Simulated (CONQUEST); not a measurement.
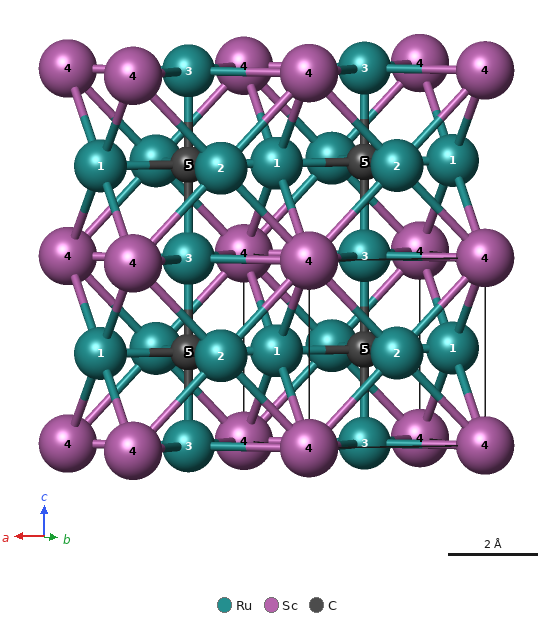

**Figure 1.** The structure (ball-and-stick view of the cell of the calculation, repeated 2 × 1 × 2, seen at an oblique angle; atoms are numbered from 1 in the order of the input).

## Run report: ScRu₃C, density-of-states run

System: ScRu₃C (5 atoms in the cell).
Method: Kohn-Sham DFT of a periodic cell, LDA, PseudoDojo NC LDA, no spin polarisation (CONQUEST 1.3).

The structure derives from a Materials Project entry. The geometry was changed: volume scaled by 1.15.

Input
```
IO.Title ScRu3C
IO.Coordinates coords.dat
IO.FractionalAtomicCoords T
IO.Iprint 2
IO.Iprint_init 1
General.NumberOfSpecies 3
General.PseudopotentialType hamann
AtomMove.TypeOfRun static
AtomMove.FullStress T
Grid.GridCutoff 150
DM.SolutionMethod diagon
Diag.MPMesh T
Diag.GammaCentred T
Diag.MPMeshX 6
Diag.MPMeshY 6
Diag.MPMeshZ 6
Diag.kT 0.00183747
minE.SCTolerance 1e-6
Diag.SmearingType 1
Diag.MPOrder 1
SC.MaxIters 100
IO.AtomChargeOutput T
SC.WaveDependentMetric T
IO.writeDOS T
IO.write_proj_DOS T
IO.DumpChargeDensity T
IO.DumpESPot T
%block ChemicalSpeciesLabel
1 101.070 Ru
2 44.960 Sc
3 12.010 C
%endblock
```

Run on 1 thread of Intel Xeon (Sapphire Rapids), 16 GiB of memory available, shared host.

Command:
```bash
Conquest, then PostProcessCQ with the Process lines added to Conquest_input
```

Output
```
Simulation cell dimensions:     8.0408 a0 x     8.0408 a0 x     8.0408 a0

      Atomic coordinates (a0)
         Atom         X         Y         Z  Species
            1    0.0000    4.0204    4.0204        1
            2    4.0204    0.0000    4.0204        1
            3    4.0204    4.0204    0.0000        1
            4    0.0000    0.0000    0.0000        2
            5    4.0204    4.0204    4.0204        3

         Monkhorst-Pack mesh:   6 x   6 x   6 gamma-centred
        This calculation includes non-local pseudopotentials,
         with a maximum core radius of      8.02338350

    Job title: ScRu3C
    Job to be run: static calculation

    Ground state search:
      Support functions represented with PAO basis
      1:1 PAO to SF mapping
      Non-spin-polarised electrons
      Solving for the K matrix using diagonalisation
      Using order  1 Methfessel-Paxton smearing

    Integration grid size:     48 x   48 x   48

    Integration grid spacing:  0.168 a0 x 0.168 a0 x 0.168 a0

    Number of species:  3
    --------------------------------------------------------
    |   #  mass (au)  Charge (e)  SF Rad (a0)  NSF  Label  |
    --------------------------------------------------------
    |   1    101.070      16.000        8.041   16  Ru     |
    |   2     44.960      11.000        8.208   16  Sc     |
    |   3     12.010       4.000        6.533    8  C      |
    --------------------------------------------------------
          SCF tolerance:                 0.00000100
          SCF iterations:               100

    LibXC version:  6. 2. 2
    Using the LDA functional Slater exchange
    Using the LDA functional Perdew & Wang

           radial cut-off to be used is taken to be max PAO cut-off radius for this species:    7.833483

           greatest ang. mom. for making density from PAOs:  2

           radial cut-off to be used is taken to be max PAO cut-off radius for this species:    8.023384

           greatest ang. mom. for making density from PAOs:  2

           radial cut-off to be used is taken to be max PAO cut-off radius for this species:    6.247137

           greatest ang. mom. for making density from PAOs:  1
    Minimum blocs/proc is     1728. Maximum blocs/proc is     1728
    set_atom_dens: In set_atomic_density, electrons :      63.000000000000
 matrix_size & matrix_size_padH =           72          72

    Screened ion int: energy:    -279.825041060152 Ha

    new_SC_potl: Starting.  Tolerance:  0.10000E-05

    PulayMixSC: Starting Pulay mixing, A_up =  0.500 A_dn =  0.500
    PulayMixSC: Spin non-polarised calculation.
    PulayMixSC: with wave dependent metric, q1 =  0.100
          Harris-Foulkes Energy            :      -357.848700303471276 Ha
          GroundState Energy (kT --> 0)    :      -357.848732576834607 Ha
          Free Energy (E-TS)               :      -357.848748713516272 Ha
          DFT Total Energy                 :      -357.361027666145958 Ha
          Total number of electrons        :        63.000000000001307
    PulayMixSC: Pulay iteration     1 residual:              0.49158E-02
          Harris-Foulkes Energy            :      -357.874195223319475 Ha
          GroundState Energy (kT --> 0)    :      -357.874270771929332 Ha
          Free Energy (E-TS)               :      -357.874308546234261 Ha
          DFT Total Energy                 :      -357.182553693203602 Ha
          Total number of electrons        :        63.000017493101559
    PulayMixSC: Pulay iteration     2 residual:              0.49746E-02
          Harris-Foulkes Energy            :      -357.718108590453824 Ha
          GroundState Energy (kT --> 0)    :      -357.718101328293244 Ha
          Free Energy (E-TS)               :      -357.718097697212954 Ha
          DFT Total Energy                 :      -357.690905238835285 Ha
          Total number of electrons        :        63.000022376150795
    PulayMixSC: Pulay iteration     3 residual:              0.11003E-02
          Harris-Foulkes Energy            :      -357.716567192593857 Ha
          GroundState Energy (kT --> 0)    :      -357.716598542368104 Ha
          Free Energy (E-TS)               :      -357.716614217255255 Ha
          DFT Total Energy                 :      -357.699140694110156 Ha
          Total number of electrons        :        63.000029494349988
    PulayMixSC: Pulay iteration     4 residual:              0.65389E-03
          Harris-Foulkes Energy            :      -357.713637452733906 Ha
          GroundState Energy (kT --> 0)    :      -357.713602986896831 Ha
          Free Energy (E-TS)               :      -357.713585753978293 Ha
          DFT Total Energy                 :      -357.711135530146180 Ha
          Total number of electrons        :        63.000033603181230
    PulayMixSC: Pulay iteration     5 residual:              0.26051E-03
          Harris-Foulkes Energy            :      -357.713218785612241 Ha
          GroundState Energy (kT --> 0)    :      -357.713182267075524 Ha
          Free Energy (E-TS)               :      -357.713164007807222 Ha
          DFT Total Energy                 :      -357.713160647190080 Ha
          Total number of electrons        :        63.000035085804207
    PulayMixSC: Pulay iteration     6 residual:              0.42223E-04
          Harris-Foulkes Energy            :      -357.713212643949134 Ha
          GroundState Energy (kT --> 0)    :      -357.713173231165513 Ha
          Free Energy (E-TS)               :      -357.713153524773702 Ha
          DFT Total Energy                 :      -357.713212288958744 Ha
          Total number of electrons        :        63.000035918847146
    PulayMixSC: Pulay iteration     7 residual:              0.79695E-05
          Harris-Foulkes Energy            :      -357.713211700925058 Ha
          GroundState Energy (kT --> 0)    :      -357.713172663234104 Ha
          Free Energy (E-TS)               :      -357.713153144388571 Ha
          DFT Total Energy                 :      -357.713211258171384 Ha
          Total number of electrons        :        63.000036691775087
    PulayMixSC: Pulay iteration     8 residual:              0.44663E-05
          Harris-Foulkes Energy            :      -357.713211737781478 Ha
          GroundState Energy (kT --> 0)    :      -357.713172580890728 Ha
          Free Energy (E-TS)               :      -357.713153002445381 Ha
          DFT Total Energy                 :      -357.713211680238260 Ha
          Total number of electrons        :        63.000036579586450
    PulayMixSC: Pulay iteration     9 residual:              0.17324E-05
          Harris-Foulkes Energy            :      -357.713211859278886 Ha
          GroundState Energy (kT --> 0)    :      -357.713172781956189 Ha
          Free Energy (E-TS)               :      -357.713153243294869 Ha
          DFT Total Energy                 :      -357.713211858021452 Ha
          Total number of electrons        :        63.000036222535513
    PulayMixSC: Pulay iteration    10 residual:              0.37585E-06
    PulayMixSC: Reached SCF tolerance of  0.37585E-06 after     10 iterations
      | Number of electrons      =        63.000036
      |* band energy as 2Tr[K.H] =       -72.511178634593335 Ha
      |  screened ion-ion energy =      -279.825041060151705 Ha
      |  Ha correction           =         3.251700463759372 Ha
      |  XC correction           =        -8.628694938346081 Ha
      | GS Energy with kT -> 0   =      -357.713172781956189 Ha
      | Free Energy as E-TS      =      -357.713153243294869 Ha
      |* Harris-Foulkes energy   =      -357.713211859278886 Ha
      |* DFT total energy        =      -357.713211858021452 Ha
      |  estimated accuracy      =        -0.000000001257433 Ha
    get_E_and_F: Change in energy during last step of electronic optimisation: -0.12150E-06

    BIBLIOGRAPHY: Please consider citing the following references in the conquest.bib file

    CONQUEST:         Bowler2002pt, Miyazaki2004, Nakata2020
    Basis:            Bowler2019
    DM:               Bowler:2006xr
    Pseudopotentials: Hamann2013, Bowler2019
    XC references from LibXC:
      P. A. M. Dirac.,  Math. Proc. Cambridge Philos. Soc. 26, 376 (1930)
```

File coords.dat
```
    8.0407629624     0.0000000000     0.0000000000
    0.0000000000     8.0407629624     0.0000000000
    0.0000000000     0.0000000000     8.0407629624
5
  0.0000000000   0.5000000000   0.5000000000 1 T T T
  0.5000000000   0.0000000000   0.5000000000 1 T T T
  0.5000000000   0.5000000000   0.0000000000 1 T T T
  0.0000000000   0.0000000000   0.0000000000 2 T T T
  0.5000000000   0.5000000000   0.5000000000 3 T T T
```

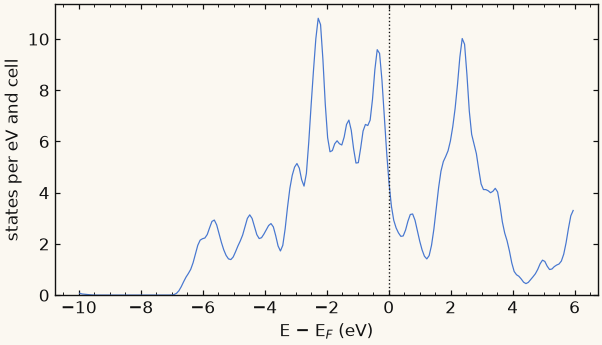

**Figure 2.** Density of states from the levels on the mesh of the run, whose fine structure reflects that mesh, with energies from the Fermi level of the run. At the top of the window the curve may fall because the computed bands end.

Results in brief

- outcome: converged
- space group (tolerance 0.01 Å): Pm-3m (221)
- electrons treated: 63
- free energy: −9733.8708 eV
- Fermi energy of the self-consistent step: −6.742 eV
- gap on the k-point mesh: none (metallic)
- wall time: 1.7 min
- peak memory: 0.96 GiB

Settings chosen away from the usual ones: SC.WaveDependentMetric set to T. Points of doubt noted for this run: small atomic basis.
